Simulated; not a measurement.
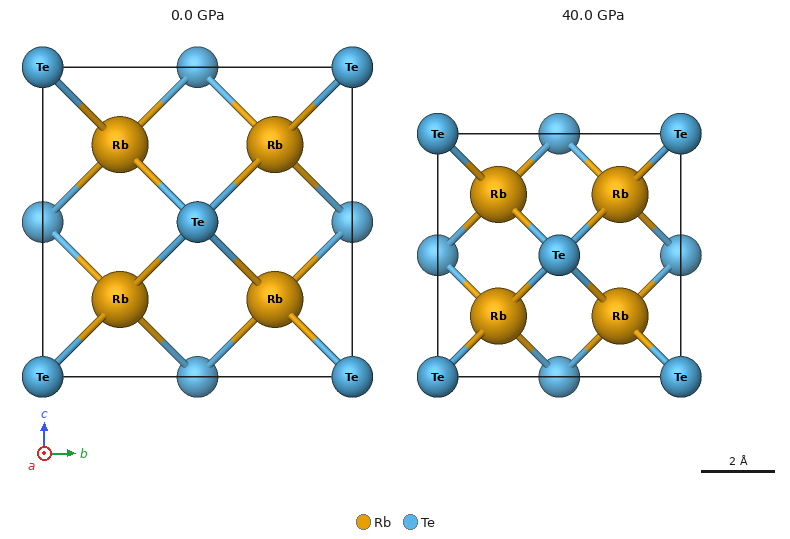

A crystal of Rb₂Te (set up in Fm-3m), relaxed (cell and atoms) at several target pressures. The picture shows the first and the last member. Style: ball-and-stick. Shown: the conventional cell (4 times the calculation's cell), along the a axis. Lengths and directions refer to the drawn axes.

Computed with an electronic-structure code: DFT PBE, scalar-relativistic, plane waves, PAW. (plane-wave cutoff 420 eV; k-point mesh 6 × 6 × 6 at 0.0 to 20.0, 8 × 8 × 8 at 40.0 GPa; occupations gaussian; smearing width 0.02 eV; no spin polarisation; cell and atoms relaxed; force threshold 0.008 eV/Å)

| pressure (GPa) | volume (Å³/atom) | a (Å) | band gap (eV) |
| --- | --- | --- | --- |
| 0.0 | 53.035 | 8.602 | 1.89 |
| 2.0 | 46.579 | 8.237 | 2.11 |
| 5.0 | 41.283 | 7.913 | 2.30 |
| 10.0 | ? | ? | ? |
| 20.0 | 31.035 | 7.195 | 2.43 |
| 40.0 | 25.702 | 6.756 | 1.92 |

Q: Fill in the missing row.

A: Murnaghan's form V = V₀(1 + B′P/B₀)^(−1/B′), with V₀ = 53.035 Å³ from the row at zero pressure, fits the other rows with B₀ = 12.5 GPa and B′ = 3.47 (largest miss 0.182 Å³). At 10.0 GPa it gives 53.035 × (1 + 3.47 × 10.0/12.5)^(−1/3.47) = 36.164 Å³ per atom. The calculation gives 36.382 Å³/atom (a = 7.586 Å). The estimate is 0.218 Å³/atom too low. For the gap a parabola through the rows 0.0, 2.0, 5.0 gives 2.24 eV, and the calculation 2.48 eV (semilocal gaps, lower than measured ones as a rule). From the first member to the last: Rb–Rb 4.301 → 3.378 Å, Rb–Te 3.725 → 2.926 Å.

The whole series:

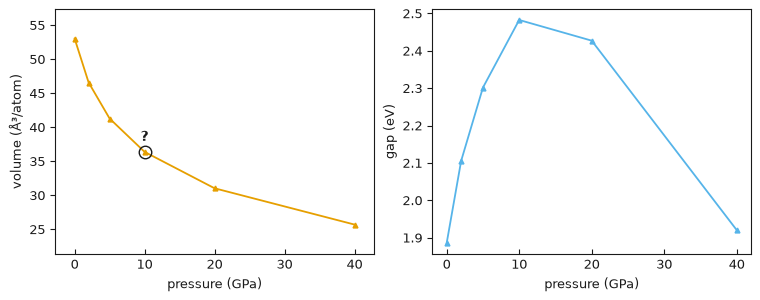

Timing: 6 of the runs behind this (inputs of 3 atoms) took 4.1 to 19 s of wall time each (median 12 s), on 1 to 4 threads of Arm Neoverse V1 (where recorded). Among them: PBE cell relaxation, 4.1 s on 4 threads. Launch command of the longest: `dft run input.yaml --threads 1 --pin off --max-ram 1331MiB --backend cpu --events-out ev --progress --plain --runs-dir out`. Some hosts were shared, and the program was a development build.
